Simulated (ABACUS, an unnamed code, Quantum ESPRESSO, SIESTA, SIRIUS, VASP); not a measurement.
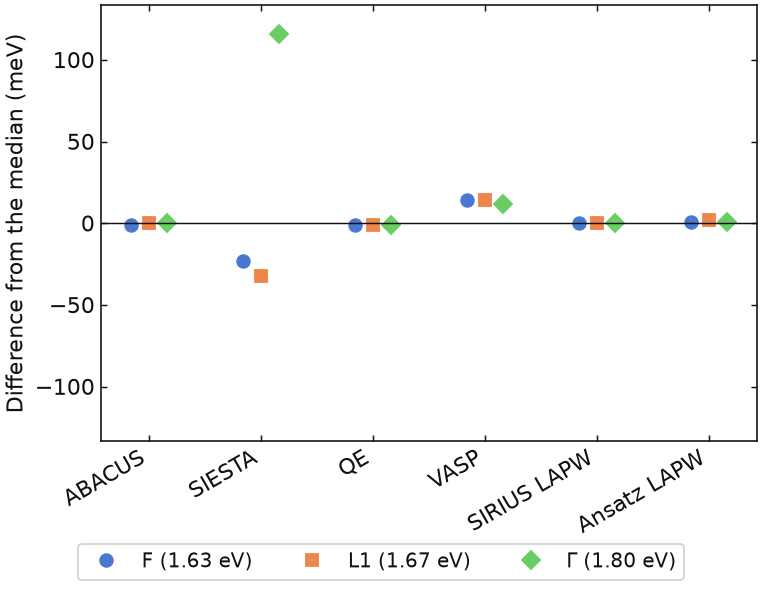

Lowest conduction level at each named k point, counted from the valence-band top at Z, for MoS$_{2}$, space group P1 (No. 1), 3 atoms in the cell, atoms moved at random, drawn with an rms of 0.05 Å; a = 6.41 Å, b = 6.41 Å, c = 6.41 Å, α = 28.52°, β = 28.52°, γ = 28.52°. Six programs ran PBEsol (no spin polarisation, no spin-orbit coupling) on the same cell and 10×10×10 k mesh. The plot shows each result less the median of the plane-wave and all-electron runs, which the legend gives. In reduced coordinates of the cell that was run, F is (0.5, 0.5, 0), L1 is (0, 0, −0.5) and Z is (0.5, 0.5, 0.5). The smallest gap over all k points computed is less than these values: 0.86 eV in VASP, from the valence top at Z to the conduction bottom at (−0.2, 0.2, 0) in reduced coordinates.

Q: What spread should one expect between these programs?

A: The plane-wave and all-electron programs (VASP, Quantum ESPRESSO, unnamed-code LAPW, SIRIUS LAPW and ABACUS) agree within 15 meV at these points. SIESTA departs by up to +116 meV (at Γ).

| program | kind | valence electrons | F (eV) | L1 (eV) | Γ (eV) |
| --- | --- | --- | --- | --- | --- |
| ABACUS | plane waves | 26 | 1.624 | 1.668 | 1.799 |
| SIESTA | local basis | 26 | 1.602 | 1.636 | 1.915 |
| Quantum ESPRESSO | plane waves | 26 | 1.624 | 1.667 | 1.798 |
| VASP | plane waves | 26 | 1.639 | 1.682 | 1.811 |
| SIRIUS LAPW | all-electron | – | 1.625 | 1.668 | 1.799 |
| unnamed-code LAPW | all-electron | – | 1.626 | 1.670 | 1.800 |

Settings. PseudoDojo NC SR 0.4.1 PBEsol standard, 1102 eV cutoff, Fermi-Dirac smearing of 0.05 eV (ABACUS 3.10.1). PseudoDojo 0.4 standard (PBEsol files), Fermi-Dirac smearing of 0.05 eV (SIESTA 5.4.2). GBRV 1.5 PBEsol, 612 eV cutoff, Fermi-Dirac smearing of 0.05 eV (Quantum ESPRESSO). VASP PAW PBE potentials, release 64 (Mo_sv, S), 520 eV cutoff, Fermi-Dirac smearing of 0.05 eV (VASP 6.6.1). all-electron FP-LAPW, Fermi-Dirac smearing of 0.05 eV (SIRIUS 7.12.0). all-electron LAPW, Fermi-Dirac smearing of 0.05 eV (unnamed code).

Spin-orbit coupling is left out, which matters for Mo. LDA, GGA and most meta-GGA functionals understate gaps. VASP: the PAW data sets were made with another functional. SIESTA: the basis of atomic orbitals isn't converged, which shifts gaps and empty levels.

Cost of the runs:

- VASP: on 1 core of an AMD EPYC 9R45 (Zen 5), started by `mpirun -np 1 vasp_std > vasp.out`.
- Quantum ESPRESSO: on 2 cores (one MPI rank each) of an Arm Neoverse V2, started by `OMP_NUM_THREADS=1 mpirun -n 2 pw.x -nk 2 -in pw.in > pw.out`.
- unnamed code: 188 s of wall time on 2 threads of an AMD EPYC 7R43 (Zen 3), started by `dft run input.yaml --threads 2 --pin off --max-ram 8192MiB --backend cpu --events-out ev --progress --plain --runs-dir out`.
- SIRIUS: on 1 thread of an Arm Neoverse V2, started by `OMP_NUM_THREADS=1 sirius.scf --input=sirius_start.json --output=start.json; OMP_NUM_THREADS=1 sirius.scf --input=sirius.json --output=output.json --task=1`.
- ABACUS: on 4 cores (one MPI rank each) of an AMD EPYC 9R45 (Zen 5), started by `OMP_NUM_THREADS=1 mpirun -np 4 abacus > log`.
- SIESTA: on 1 thread of an Arm Neoverse V1, started by `siesta < MoS2.fdf > MoS2.out 2>&1`.

Time is that of a single run on a shared host, so it is rough. Time includes anything else that the run computed. The unnamed code was a development build. The version of Quantum ESPRESSO was 7.5.
